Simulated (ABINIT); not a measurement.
## Geometry relaxation of BaTiO$_{3}$ (part 3 of 4)

BaTiO$_{3}$ (P4mm, 5 atoms in the cell); Kohn-Sham DFT of a periodic cell, PBEsol, JTH PAW PBE v2.0, no spin polarisation (ABINIT 10.8.3); cutoff 625.86 eV, 5×5×5 k-mesh, fermi-dirac of 0.05 eV. The structure derives from an entry of the Crystallography Open Database.

Geometry of the input (Å; fractional positions):
```
3.9998  0.0000  0.0000
0.0000  3.9998  0.0000
0.0000  0.0000  4.0180
Ba 0.0000  0.0000  0.0000
Ti 0.5000  0.5000  0.4900
O  0.0000  0.5000  0.5170
O  0.5000  0.0000  0.5170
O  0.5000  0.5000  0.0190
```

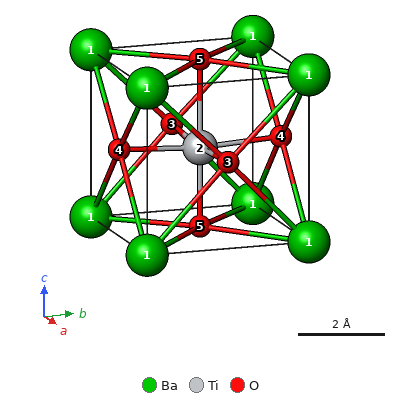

The structure as given in the input (ball-and-stick view of the cell of the calculation, seen slightly off an axis; atoms are numbered from 1 in the order of the input). An atom can appear more than once, as a periodic image.

### What the program printed, continued
```
 At SCF step   12       nres2   =  2.64E-10 < tolvrs=  1.00E-09 =>converged.

 Cartesian components of stress tensor (hartree/bohr^3)
  sigma(1 1)=  1.46356657E-07  sigma(3 2)=  0.00000000E+00
  sigma(2 2)=  1.46356657E-07  sigma(3 1)=  0.00000000E+00
  sigma(3 3)= -3.74675988E-05  sigma(2 1)=  0.00000000E+00

--- !ResultsGS
iteration_state: {dtset: 1, itime: 4, icycle: 1, }
comment   : Summary of ground state results
lattice_vectors:
- [  7.5134789,   0.0000000,   0.0000000, ]
- [  0.0000000,   7.5134789,   0.0000000, ]
- [  0.0000000,   0.0000000,   7.5941435, ]
lattice_lengths: [   7.51348,    7.51348,    7.59414, ]
lattice_angles: [ 90.000,  90.000,  90.000, ] # degrees, (23, 13, 12)
lattice_volume:   4.2870737E+02
convergence: {deltae: -2.359E-12, res2:  2.639E-10, residm:  1.823E-06, diffor: null, }
etotal    :  -1.33069295E+02
entropy   :   0.00000000E+00
fermie    :   1.84309019E-01
cartesian_stress_tensor: # hartree/bohr^3
- [  1.46356657E-07,   0.00000000E+00,   0.00000000E+00, ]
- [  0.00000000E+00,   1.46356657E-07,   0.00000000E+00, ]
- [  0.00000000E+00,   0.00000000E+00,  -3.74675988E-05, ]
pressure_GPa:   3.6457E-01
xred      :
- [  0.0000E+00,   0.0000E+00,   1.2390E-03, Ba]
- [  5.0000E-01,   5.0000E-01,   4.8665E-01, Ti]
- [  0.0000E+00,   5.0000E-01,   5.1518E-01,  O]
- [  5.0000E-01,   0.0000E+00,   5.1518E-01,  O]
- [  5.0000E-01,   5.0000E-01,   2.4744E-02,  O]
cartesian_forces: # hartree/bohr
- [ -0.00000000E+00,  -0.00000000E+00,  -2.69489847E-04, ]
- [ -0.00000000E+00,  -0.00000000E+00,  -4.51584621E-04, ]
- [ -0.00000000E+00,  -0.00000000E+00,   4.11772276E-04, ]
- [ -0.00000000E+00,  -0.00000000E+00,   4.11772276E-04, ]
- [ -0.00000000E+00,  -0.00000000E+00,  -1.02470084E-04, ]
force_length_stats: {min:   1.02470084E-04, max:   4.51584621E-04, mean:   3.29417821E-04, }
...

 Integrated electronic density in atomic spheres:
 ------------------------------------------------
 Atom  Sphere_radius  Integrated_density
    1        2.31519          6.54738123
    2        2.30803         10.35837193
    3        1.41465          4.55286762
    4        1.41465          4.55286762
    5        1.41465          4.55909931

---OUTPUT-----------------------------------------------------------------------

 Cartesian coordinates (xcart) [bohr]
  0.00000000000000E+00  0.00000000000000E+00  9.40876658699713E-03
  3.75673946628108E+00  3.75673946628108E+00  3.69567127612125E+00
  0.00000000000000E+00  3.75673946628108E+00  3.91238705799056E+00
  3.75673946628108E+00  0.00000000000000E+00  3.91238705799056E+00
  3.75673946628108E+00  3.75673946628108E+00  1.87909316268910E-01
 Reduced coordinates (xred)
  0.00000000000000E+00  0.00000000000000E+00  1.23895032313606E-03
  5.00000000000000E-01  5.00000000000000E-01  4.86647540824628E-01
  0.00000000000000E+00  5.00000000000000E-01  5.15184765708783E-01
  5.00000000000000E-01  0.00000000000000E+00  5.15184765708783E-01
  5.00000000000000E-01  5.00000000000000E-01  2.47439774341288E-02
 Cartesian forces (fcart) [Ha/bohr]; max,rms= 4.51585E-04 2.04315E-04 (free atoms)
 -0.00000000000000E+00 -0.00000000000000E+00 -2.69489847272913E-04
 -0.00000000000000E+00 -0.00000000000000E+00 -4.51584620575287E-04
 -0.00000000000000E+00 -0.00000000000000E+00  4.11772275739988E-04
 -0.00000000000000E+00 -0.00000000000000E+00  4.11772275739988E-04
 -0.00000000000000E+00 -0.00000000000000E+00 -1.02470083631776E-04
 Gradient of E wrt nuclear positions in reduced coordinates (gred)
  0.00000000000000E+00  0.00000000000000E+00  2.04654458149562E-03
  0.00000000000000E+00  0.00000000000000E+00  3.42939842698110E-03
 -0.00000000000000E+00 -0.00000000000000E+00 -3.12705776582513E-03
 -0.00000000000000E+00 -0.00000000000000E+00 -3.12705776582513E-03
  0.00000000000000E+00  0.00000000000000E+00  7.78172523173537E-04
 Scale of Primitive Cell (acell) [bohr]
  7.51347893256215E+00  7.51347893256215E+00  7.59414353529643E+00
 Real space primitive translations (rprimd) [bohr]
  7.51347893256215E+00  0.00000000000000E+00  0.00000000000000E+00
  0.00000000000000E+00  7.51347893256215E+00  0.00000000000000E+00
  0.00000000000000E+00  0.00000000000000E+00  7.59414353529643E+00
 Unitary Cell Volume (ucvol) [Bohr^3]=  4.28707367805441E+02
 Angles (23,13,12)= [degrees]
  9.00000000000000E+01  9.00000000000000E+01  9.00000000000000E+01
 Lengths [Bohr]
  7.51347893256215E+00  7.51347893256215E+00  7.59414353529643E+00
 Stress tensor in cartesian coordinates (strten) [Ha/bohr^3]
  1.46356657213659E-07  0.00000000000000E+00  0.00000000000000E+00
  0.00000000000000E+00  1.46356657224067E-07  0.00000000000000E+00
  0.00000000000000E+00  0.00000000000000E+00 -3.74675987783041E-05
 Total energy (etotal) [Ha]= -1.33069295264333E+02

 Difference of energy with previous step (new-old):
           Absolute (Ha)=-3.81341E-05
           Relative     =-2.86573E-07

--- Iteration: ( 5/60) Internal Cycle: (1/1)
--------------------------------------------------------------------------------

---SELF-CONSISTENT-FIELD CONVERGENCE--------------------------------------------

--- !BeginCycle
iteration_state: {dtset: 1, itime: 5, icycle: 1, }
solver: {iscf: 17, nstep: 100, nline: 4, wfoptalg: 10, }
tolerances: {tolvrs: 1.00E-09, }
...

     iter   Etot(hartree)      deltaE(h)  residm     nres2
 ETOT  1  -133.07815890975    -1.331E+02 6.767E-02 2.642E+00
 ETOT  2  -133.06991894878     8.240E-03 3.764E-04 1.432E-01
 ETOT  3  -133.06941719347     5.018E-04 2.153E-04 3.640E-02
 ETOT  4  -133.06939225937     2.493E-05 3.773E-05 1.450E-02
 ETOT  5  -133.06938105290     1.121E-05 1.205E-04 1.695E-03
 ETOT  6  -133.06938135913    -3.062E-07 1.695E-05 4.444E-04
 ETOT  7  -133.06938122433     1.348E-07 4.780E-05 1.046E-04
 ETOT  8  -133.06938109859     1.257E-07 1.045E-04 1.177E-05
 ETOT  9  -133.06938109435     4.242E-09 5.431E-05 8.691E-07
 ETOT 10  -133.06938109475    -4.021E-10 6.745E-05 4.071E-07
 ETOT 11  -133.06938109444     3.092E-10 5.815E-05 1.152E-08
 ETOT 12  -133.06938109445    -9.919E-12 4.227E-05 1.363E-09
 ETOT 13  -133.06938109445     1.762E-12 6.344E-05 1.023E-10

 At SCF step   13       nres2   =  1.02E-10 < tolvrs=  1.00E-09 =>converged.

 Cartesian components of stress tensor (hartree/bohr^3)
  sigma(1 1)= -9.06427268E-06  sigma(3 2)=  0.00000000E+00
  sigma(2 2)= -9.06427268E-06  sigma(3 1)=  0.00000000E+00
  sigma(3 3)= -1.63628567E-05  sigma(2 1)=  0.00000000E+00

--- !ResultsGS
iteration_state: {dtset: 1, itime: 5, icycle: 1, }
comment   : Summary of ground state results
lattice_vectors:
- [  7.4959100,   0.0000000,   0.0000000, ]
- [  0.0000000,   7.4959100,   0.0000000, ]
- [  0.0000000,   0.0000000,   7.6535695, ]
lattice_lengths: [   7.49591,    7.49591,    7.65357, ]
lattice_angles: [ 90.000,  90.000,  90.000, ] # degrees, (23, 13, 12)
lattice_volume:   4.3004386E+02
convergence: {deltae:  1.762E-12, res2:  1.023E-10, residm:  6.344E-05, diffor: null, }
etotal    :  -1.33069381E+02
entropy   :   0.00000000E+00
fermie    :   1.84538454E-01
cartesian_stress_tensor: # hartree/bohr^3
- [ -9.06427268E-06,   0.00000000E+00,   0.00000000E+00, ]
- [  0.00000000E+00,  -9.06427268E-06,   0.00000000E+00, ]
- [  0.00000000E+00,   0.00000000E+00,  -1.63628567E-05, ]
pressure_GPa:   3.3826E-01
xred      :
- [  0.0000E+00,   0.0000E+00,   3.3256E-04, Ba]
- [  5.0000E-01,   5.0000E-01,   4.8327E-01, Ti]
- [  0.0000E+00,   5.0000E-01,   5.1584E-01,  O]
- [  5.0000E-01,   0.0000E+00,   5.1584E-01,  O]
- [  5.0000E-01,   5.0000E-01,   2.7720E-02,  O]
cartesian_forces: # hartree/bohr
- [ -0.00000000E+00,  -0.00000000E+00,  -7.34119385E-04, ]
- [ -0.00000000E+00,  -0.00000000E+00,   1.61796891E-04, ]
- [ -0.00000000E+00,  -0.00000000E+00,   5.25391286E-04, ]
- [ -0.00000000E+00,  -0.00000000E+00,   5.25391286E-04, ]
- [ -0.00000000E+00,  -0.00000000E+00,  -4.78460078E-04, ]
force_length_stats: {min:   1.61796891E-04, max:   7.34119385E-04, mean:   4.85031785E-04, }
...

 Integrated electronic density in atomic spheres:
 ------------------------------------------------
 Atom  Sphere_radius  Integrated_density
    1        2.31519          6.54739276
    2        2.30803         10.37160761
    3        1.41465          4.54279226
    4        1.41465          4.54279226
    5        1.41465          4.55029180

---OUTPUT-----------------------------------------------------------------------

 Cartesian coordinates (xcart) [bohr]
  0.00000000000000E+00  0.00000000000000E+00  2.54530108016012E-03
  3.74795497803299E+00  3.74795497803299E+00  3.69872125650505E+00
  0.00000000000000E+00  3.74795497803299E+00  3.94801563498062E+00
  3.74795497803299E+00  0.00000000000000E+00  3.94801563498062E+00
  3.74795497803299E+00  3.74795497803299E+00  2.12159932308605E-01
 Reduced coordinates (xred)
  0.00000000000000E+00  0.00000000000000E+00  3.32563920084160E-04
  5.00000000000000E-01  5.00000000000000E-01  4.83267480593905E-01
  0.00000000000000E+00  5.00000000000000E-01  5.15839782710543E-01
  5.00000000000000E-01  0.00000000000000E+00  5.15839782710543E-01
  5.00000000000000E-01  5.00000000000000E-01  2.77203900643852E-02
 Cartesian forces (fcart) [Ha/bohr]; max,rms= 7.34119E-04 2.99567E-04 (free atoms)
 -0.00000000000000E+00 -0.00000000000000E+00 -7.34119385243489E-04
 -0.00000000000000E+00 -0.00000000000000E+00  1.61796891204382E-04
 -0.00000000000000E+00 -0.00000000000000E+00  5.25391286232722E-04
 -0.00000000000000E+00 -0.00000000000000E+00  5.25391286232722E-04
 -0.00000000000000E+00 -0.00000000000000E+00 -4.78460078426337E-04
 Gradient of E wrt nuclear positions in reduced coordinates (gred)
  0.00000000000000E+00  0.00000000000000E+00  5.61863374642046E-03
 -0.00000000000000E+00 -0.00000000000000E+00 -1.23832375395637E-03
 -0.00000000000000E+00 -0.00000000000000E+00 -4.02111873114933E-03
 -0.00000000000000E+00 -0.00000000000000E+00 -4.02111873114933E-03
  0.00000000000000E+00  0.00000000000000E+00  3.66192746983457E-03
 Scale of Primitive Cell (acell) [bohr]
  7.49590995606598E+00  7.49590995606598E+00  7.65356951384264E+00
 Real space primitive translations (rprimd) [bohr]
  7.49590995606598E+00  0.00000000000000E+00  0.00000000000000E+00
  0.00000000000000E+00  7.49590995606598E+00  0.00000000000000E+00
  0.00000000000000E+00  0.00000000000000E+00  7.65356951384264E+00
 Unitary Cell Volume (ucvol) [Bohr^3]=  4.30043861652620E+02
 Angles (23,13,12)= [degrees]
  9.00000000000000E+01  9.00000000000000E+01  9.00000000000000E+01
 Lengths [Bohr]
  7.49590995606598E+00  7.49590995606598E+00  7.65356951384264E+00
 Stress tensor in cartesian coordinates (strten) [Ha/bohr^3]
 -9.06427268041604E-06  0.00000000000000E+00  0.00000000000000E+00
  0.00000000000000E+00 -9.06427268040910E-06  0.00000000000000E+00
  0.00000000000000E+00  0.00000000000000E+00 -1.63628566683602E-05
 Total energy (etotal) [Ha]= -1.33069381094452E+02

 Difference of energy with previous step (new-old):
           Absolute (Ha)=-8.58301E-05
           Relative     =-6.45003E-07

--- Iteration: ( 6/60) Internal Cycle: (1/1)
--------------------------------------------------------------------------------

---SELF-CONSISTENT-FIELD CONVERGENCE--------------------------------------------

--- !BeginCycle
iteration_state: {dtset: 1, itime: 6, icycle: 1, }
solver: {iscf: 17, nstep: 100, nline: 4, wfoptalg: 10, }
tolerances: {tolvrs: 1.00E-09, }
...

     iter   Etot(hartree)      deltaE(h)  residm     nres2
 ETOT  1  -133.08056120528    -1.331E+02 7.873E-03 3.996E+00
 ETOT  2  -133.06998401581     1.058E-02 2.786E-05 1.814E-01
 ETOT  3  -133.06943736781     5.466E-04 8.848E-05 3.200E-02
 ETOT  4  -133.06938652651     5.084E-05 1.953E-04 5.357E-03
 ETOT  5  -133.06939012788    -3.601E-06 4.110E-05 3.295E-03
 ETOT  6  -133.06938632164     3.806E-06 1.514E-04 8.072E-04
 ETOT  7  -133.06938589473     4.269E-07 6.654E-06 5.777E-05
 ETOT  8  -133.06938595140    -5.667E-08 8.814E-06 8.447E-06
 ETOT  9  -133.06938594682     4.573E-09 2.516E-05 8.542E-07
 ETOT 10  -133.06938594786    -1.041E-09 1.286E-05 2.259E-07
 ETOT 11  -133.06938594760     2.634E-10 2.345E-05 1.742E-08
 ETOT 12  -133.06938594760     3.382E-12 7.767E-06 1.766E-09
 ETOT 13  -133.06938594760     3.126E-13 2.392E-05 9.397E-11

 At SCF step   13       nres2   =  9.40E-11 < tolvrs=  1.00E-09 =>converged.

 Cartesian components of stress tensor (hartree/bohr^3)
  sigma(1 1)=  6.33858694E-06  sigma(3 2)=  0.00000000E+00
  sigma(2 2)=  6.33858694E-06  sigma(3 1)=  0.00000000E+00
  sigma(3 3)= -1.19171710E-05  sigma(2 1)=  0.00000000E+00

--- !ResultsGS
iteration_state: {dtset: 1, itime: 6, icycle: 1, }
comment   : Summary of ground state results
lattice_vectors:
- [  7.4989141,   0.0000000,   0.0000000, ]
- [  0.0000000,   7.4989141,   0.0000000, ]
- [  0.0000000,   0.0000000,   7.6816370, ]
lattice_lengths: [   7.49891,    7.49891,    7.68164, ]
lattice_angles: [ 90.000,  90.000,  90.000, ] # degrees, (23, 13, 12)
lattice_volume:   4.3196697E+02
convergence: {deltae:  3.126E-13, res2:  9.397E-11, residm:  2.392E-05, diffor: null, }
etotal    :  -1.33069386E+02
entropy   :   0.00000000E+00
fermie    :   1.83800477E-01
cartesian_stress_tensor: # hartree/bohr^3
- [  6.33858694E-06,   0.00000000E+00,   0.00000000E+00, ]
- [  0.00000000E+00,   6.33858694E-06,   0.00000000E+00, ]
- [  0.00000000E+00,   0.00000000E+00,  -1.19171710E-05, ]
pressure_GPa:  -7.4534E-03
xred      :
- [  0.0000E+00,   0.0000E+00,  -2.9899E-03, Ba]
- [  5.0000E-01,   5.0000E-01,   4.8159E-01, Ti]
- [  0.0000E+00,   5.0000E-01,   5.1694E-01,  O]
- [  5.0000E-01,   0.0000E+00,   5.1694E-01,  O]
- [  5.0000E-01,   5.0000E-01,   3.0510E-02,  O]
cartesian_forces: # hartree/bohr
- [ -0.00000000E+00,  -0.00000000E+00,   5.27707974E-04, ]
- [ -0.00000000E+00,  -0.00000000E+00,   5.31876482E-04, ]
- [ -0.00000000E+00,  -0.00000000E+00,   3.31260395E-04, ]
- [ -0.00000000E+00,  -0.00000000E+00,   3.31260395E-04, ]
- [ -0.00000000E+00,  -0.00000000E+00,  -1.72210525E-03, ]
force_length_stats: {min:   3.31260395E-04, max:   1.72210525E-03, mean:   6.88842098E-04, }
...

 Integrated electronic density in atomic spheres:
 ------------------------------------------------
 Atom  Sphere_radius  Integrated_density
    1        2.31519          6.54414723
    2        2.30803         10.37002142
    3        1.41465          4.53312636
    4        1.41465          4.53312636
    5        1.41465          4.55181818

---OUTPUT-----------------------------------------------------------------------
```

The PBEsol cell relaxation behind this (5 atoms in its input) took 6.7 min (wall time) on one thread of Arm Neoverse V2. Launch command: `abinit run.abi > log 2>&1`. The host was shared with other jobs, which can slow a run.
